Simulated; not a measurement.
SrPb3: several calculations on one system

### A change

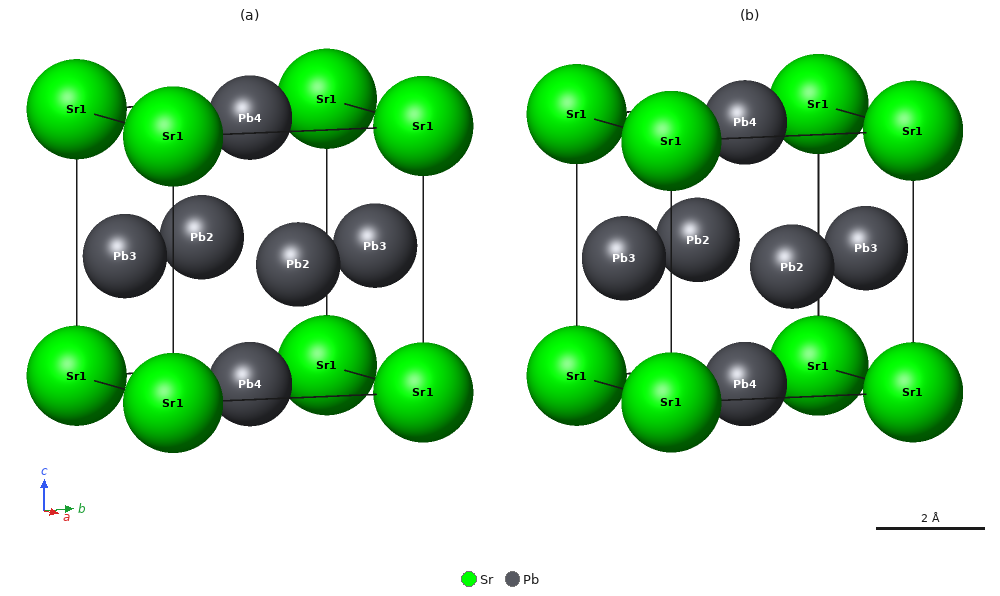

Left: a symmetric starting cell of SrPb₃. Right: the same structure after one change, at the same scale. A spheres-only model of the cell of the calculation, seen slightly off an axis.

All numbers below come from an electronic-structure code, DFT PBE, scalar-relativistic, plane waves, PAW. Set-up: plane-wave cutoff 420 eV; k-point mesh 8 × 8 × 8; occupations gaussian; smearing width 0.1 eV; no spin polarisation.

**Which change leads from the left to the right?**

The cell is strained by −3.4 % along b and −1.9 % across it (volume −6.9 %), the atoms keeping their fractional coordinates. No relaxation follows. The starting cell wasn't computed here and needn't be at equilibrium, so the pressure needn't be due to the change alone.

**How do the computed properties respond?**

Near-neighbour distances before and after: Pb–Sr 3.539 → 3.447 to 3.473 Å, Pb–Pb 3.539 → 3.447 to 3.473 Å. The space group (tolerance 0.01 Å) goes from Pm-3m (No. 221) to P4/mmm (No. 123). The pressure is 4.3 GPa (not all of it need come from the change, since the unchanged cell can be under pressure at this level too). The principal stresses (compression positive) are 4.8 GPa along b and 4.1 GPa across it. All forces vanish by symmetry.

### A change

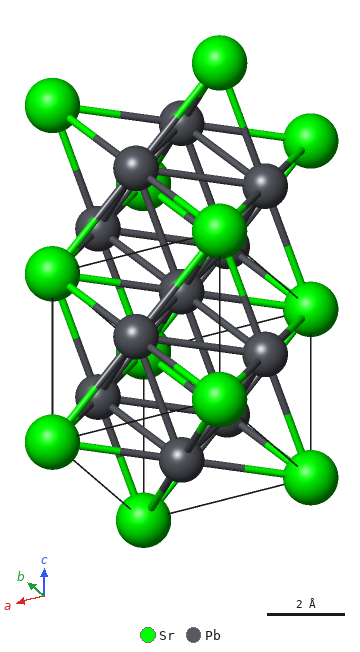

Reference structure: a symmetric starting cell of SrPb₃. The picture is a ball-and-stick view of the cell of the calculation, repeated 1 × 1 × 2 with one cell outlined, seen from a free direction.

All numbers below come from DFT PBE, scalar-relativistic, plane waves, PAW. Settings: plane-wave cutoff 420 eV; k-point mesh 8 × 8 × 8; occupations gaussian; smearing width 0.1 eV; no spin polarisation.

Change: All lengths are scaled by +1.2 % (volume +3.8 %), the atoms keeping their fractional coordinates. No relaxation follows. The starting cell wasn't computed here and needn't be at equilibrium, so the pressure needn't be due to the change alone.

Question: What does the calculation give for the changed structure?

Answer: The pressure is −0.3 GPa (not all of it need come from the change, since the unchanged cell can be under pressure at this level too). All forces vanish by symmetry. Among the bonded contacts that change: Pb–Sr 3.539 → 3.583 Å, Pb–Pb 3.539 → 3.583 Å. The space group stays Pm-3m (No. 221).

### Distortion

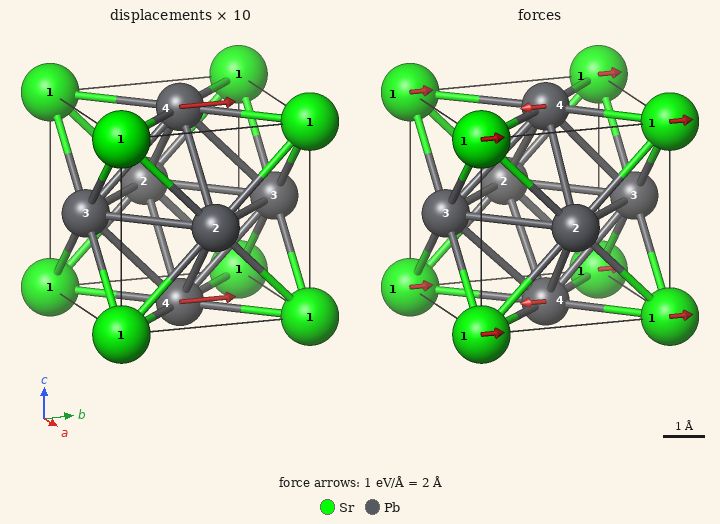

Left: a symmetric starting cell of SrPb₃, with red arrows for the displacements applied to it. Right: the displaced structure with the computed forces. The picture is a ball-and-stick view of the cell of the calculation, seen slightly off an axis.

These are results of an electronic-structure code, DFT PBE, scalar-relativistic, plane waves, PAW, not measurements. (plane-wave cutoff 420 eV; k-point mesh 8 × 8 × 8; occupations gaussian; smearing width 0.1 eV; no spin polarisation)

How do the forces relate to the distortion?

Answer. A single atom, Pb4, is moved by 0.15 Å along +b. No relaxation follows. The starting cell wasn't computed here and needn't be at equilibrium, so the pressure needn't be due to the change alone. The pressure is 1.2 GPa (not all of it need come from the change, since the unchanged cell can be under pressure at this level too). The largest force is 0.35 eV/Å, on Pb4, along −b. The forces mostly point back along the displacements (cosine −0.74). Near-neighbour distances before and after: Pb–Sr 3.539 → 3.435 to 3.647 Å, Pb–Pb 3.539 → 3.435 to 3.647 Å. The space group (tolerance 0.01 Å) goes from Pm-3m (No. 221) to Pmm2 (No. 25).

Run times: 3 timed runs behind this (PBE single point; inputs of 4 atoms) took 9.6 to 69 s of wall time each, on one thread (processor not recorded). Launch command: `dft run input.yaml --threads 1 --pin off --max-ram 1331MiB --backend cpu --events-out ev --progress --plain --runs-dir out`. The program was a development build.
